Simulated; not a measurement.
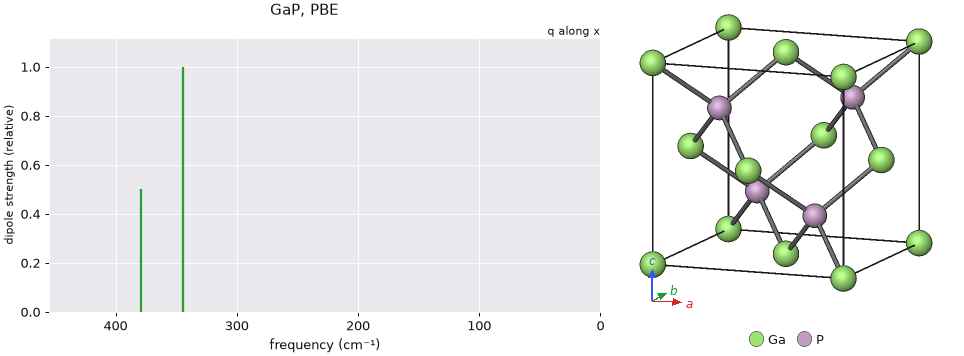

Method: optical phonons of an insulator on the approach to the zone centre along x, y and z with the field of polar modes, imaginary frequencies are negative; plane waves with PAW datasets. Level: PBE, no spin polarisation.

| setting | value |
| --- | --- |
| wave cutoff | 420 eV |
| k mesh | 8×8×8 |
| occupations | fixed |
| pressure | 0 GPa |

Structure:
```
CELL_PARAMETERS angstrom
0.00000 2.75304 2.75304
2.75304 0.00000 2.75304
2.75304 2.75304 0.00000
ATOMIC_POSITIONS crystal
Ga 0.00000 0.00000 0.00000
P 0.25000 0.25000 0.25000
```

Caption: Polar optical modes, transverse and longitudinal, approaching the zone centre along x for GaP, space group F-43m (No. 216). The spectrum is scaled to its strongest line. The conventional cell is drawn beside the plot.

The transverse (TO, twofold) lines lie at 344.7 and the longitudinal (LO) ones at 379.2 cm⁻¹, the same along x, y and z by the cubic symmetry.

Keep in mind: response not fully shown to be converged on the k mesh.

Timing: a run of the PBE phonon calculation behind this needed 55 s of wall time on one thread of Intel Xeon Platinum 8259CL (Skylake/Cascade Lake), with a peak memory of 0.6 GiB. The host was shared, and the program was a development build.
